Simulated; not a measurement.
TiBe₂

```
CELL_PARAMETERS angstrom
6.41916 0.00000 0.00000
0.00000 6.41916 0.00000
0.00000 0.00000 6.41916
ATOMIC_POSITIONS crystal
Ti 0.75000 0.25000 0.25000
Ti 0.25000 0.75000 0.25000
Ti 0.25000 0.25000 0.75000
Ti 0.75000 0.75000 0.75000
Ti 0.50000 0.00000 0.00000
Ti 0.00000 0.50000 0.00000
Ti 0.00000 0.00000 0.50000
Ti 0.50000 0.50000 0.50000
Be 0.37500 0.12500 0.37500
Be 0.87500 0.62500 0.37500
Be 0.87500 0.12500 0.87500
Be 0.37500 0.62500 0.87500
Be 0.37500 0.37500 0.12500
Be 0.87500 0.87500 0.12500
Be 0.87500 0.37500 0.62500
Be 0.37500 0.87500 0.62500
Be 0.12500 0.37500 0.37500
Be 0.62500 0.87500 0.37500
Be 0.62500 0.37500 0.87500
Be 0.12500 0.87500 0.87500
Be 0.12500 0.12500 0.12500
Be 0.62500 0.62500 0.12500
Be 0.62500 0.12500 0.62500
Be 0.12500 0.62500 0.62500
```

Space group Fd-3m; a structure from a database of computed crystals, not necessarily the ambient phase; computed without spin polarisation.

The calculation used an electronic-structure code, DFT PBE, scalar-relativistic, plane waves, PAW.

### What can the converged valence pseudo-density and electron localisation function tell about the bonding?

Be–Be (2.27 Å): ρ at the midpoint is about 0.25 e/Å³; the ELF peaks at about 0.65 between the atoms.
Ti–Be (2.66 Å): ρ at the midpoint is about 0.22 e/Å³; the ELF is about 0.30 at the midpoint.
Ti–Ti (2.78 Å): the density is about 0.2 e/Å³ at the midpoint; the ELF is about 0.15 at the midpoint; no localised pair shows between them.

### Does the calculation give a band gap?

It has no gap at the Fermi level at this level of theory.

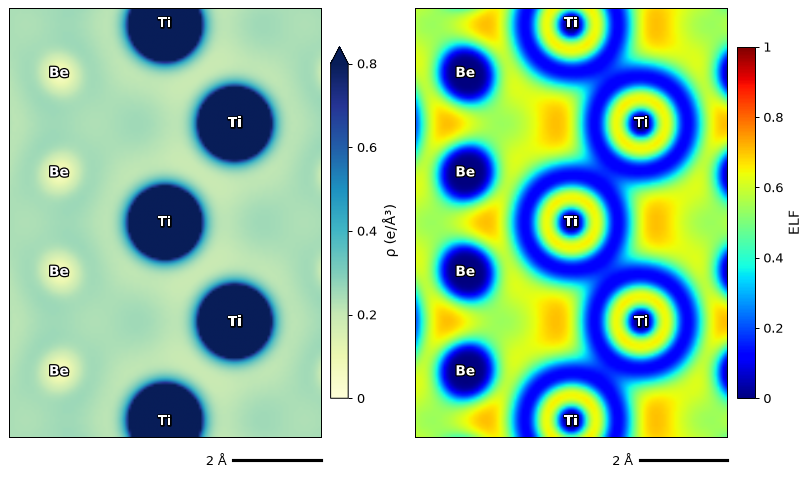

Computed valence pseudo-density and electron localisation function on the (011) plane of the conventional cell, in this order. 

The density is the valence pseudo-density of a PAW calculation; it isn't the true density close to the nuclei.

Timing: the PBE cell relaxation behind this (6 atoms in its input) took 8.9 s on one thread of Intel Xeon 6975P-C (Granite Rapids), with a peak memory of 0.44 GiB. Command: `dft run input.yaml --threads 1 --pin off --max-ram 2560MiB --backend cpu --events-out ev --progress --plain --runs-dir out`. The host was shared, so the time is rough. The program was a development build.
